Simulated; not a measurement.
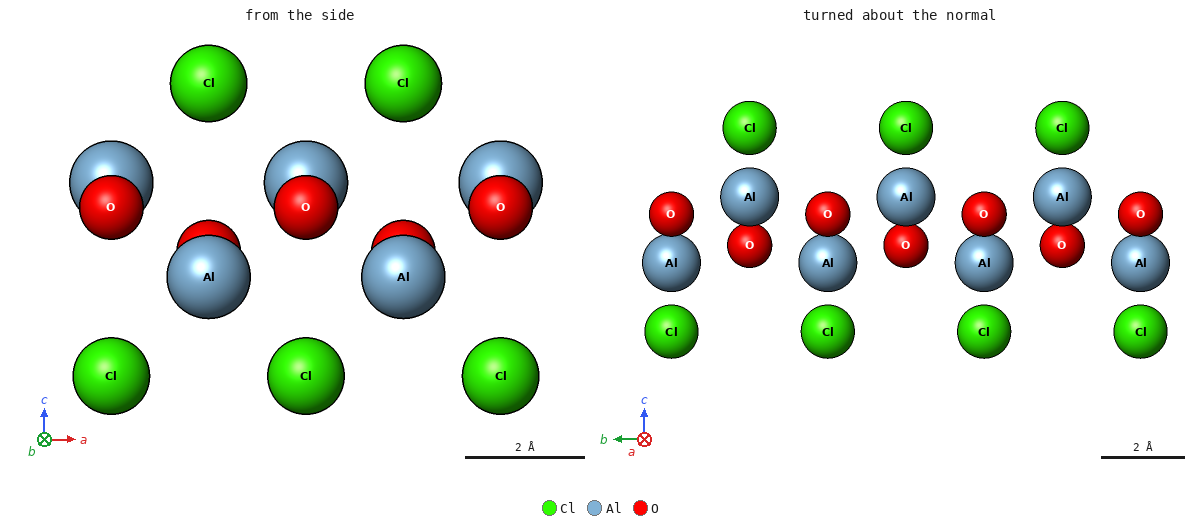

A spheres-only picture of a periodic slab, seen from the side and turned about the normal. The surface normal points up in side views; the vacuum is left out. 2×3 cells are drawn in the plane, with atoms at the edges repeated.

The cell holds 2 Al, 2 Cl, 2 O.

Question: How is each face terminated?

Answer: The top face ends in Cl, the bottom face in Cl. The two faces are alike.

Question: What is the slab's thickness, atom centre to atom centre?

Answer: About 4.9 Å from the lowest to the highest atom.

It goes back to a structure based on an entry of the Crystallography Open Database, from which a slab or single sheet was cut. The cell was then strained or its atoms displaced on purpose. The atoms were relaxed in a fixed cell with the program, DFT PBE+D3(BJ), scalar-relativistic, plane waves, PAW.

Run time: the PBE+D3(BJ) relaxation behind this (6 atoms in its input) took 53 s of wall time on one thread (processor not recorded). The program was a development build.
